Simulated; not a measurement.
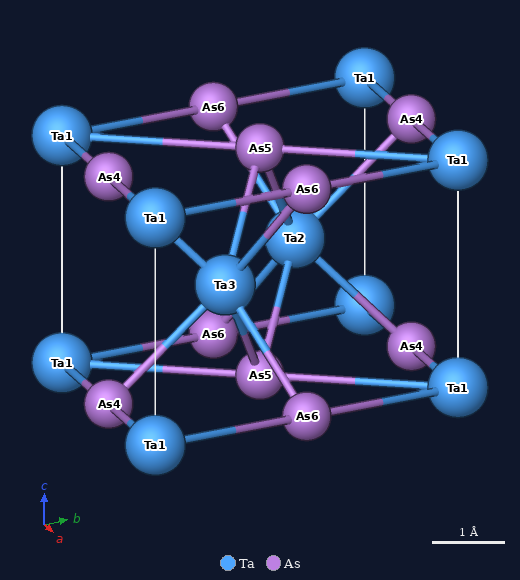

The starting point is a symmetric starting cell of TaAs (made from another compound by putting As in place of N). The picture is a ball-and-stick view of the cell of the calculation, seen slightly off an axis.

Method: DFT PBEsol, scalar-relativistic, plane waves, PAW. (plane-wave cutoff 420 eV; k-point mesh 9 × 9 × 10; occupations gaussian; smearing width 0.1 eV; no spin polarisation)

Now this is done to it. The cell is strained by +7.9 % along c and −1.1 % across it (volume +5.5 %), the atoms keeping their fractional coordinates. No relaxation follows. The starting cell wasn't computed here and needn't be at equilibrium, so the pressure needn't be due to the change alone.

The input:
```yaml
crystal:
  lattice:
    - [5.7392574319, 0.0, 0.0]
    - [-2.869628716, 4.9703427349, 0.0]
    - [0.0, 0.0, 3.5118510507]
  atoms:
    - { symbol: Ta, position: [0.0, 0.0, 0.0] }
    - { symbol: Ta, position: [0.3333333333, 0.6666666667, 0.5] }
    - { symbol: Ta, position: [0.6666666667, 0.3333333333, 0.5] }
    - { symbol: As, position: [0.5, 0.0, 0.0] }
    - { symbol: As, position: [0.5, 0.5, 0.0] }
    - { symbol: As, position: [0.0, 0.5, 0.0] }
basis:
  ecutwfc: 420
kpoints:
  mp_grid: { grid: [9, 9, 10] }
hamiltonian:
  xc: pbesol
scf:
  occupations: { method: gaussian, width: 0.1 }
output:
  forces: true
  stress: true
  eigenvalues: true
  populations: true
```

Q: What is the effect?

A: The pressure is 26.6 GPa (not all of it need come from the change, since the unchanged cell can be under pressure at this level too). The principal stresses (compression positive) are 36.0 GPa along c and 21.9 GPa across it. All forces vanish by symmetry. Among the bonded contacts that change: As–Ta 2.336 → 2.414 Å, As–Ta 2.902 → 2.870 Å. The space group stays P6/mmm (No. 191).

Drawn alike, the variant:

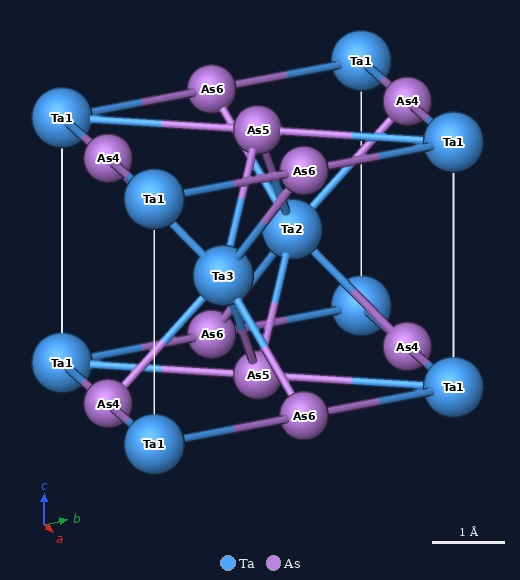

Cost: the PBEsol single point behind this (6 atoms in its input) took 44 s on one thread (processor not recorded). The program was a development build.
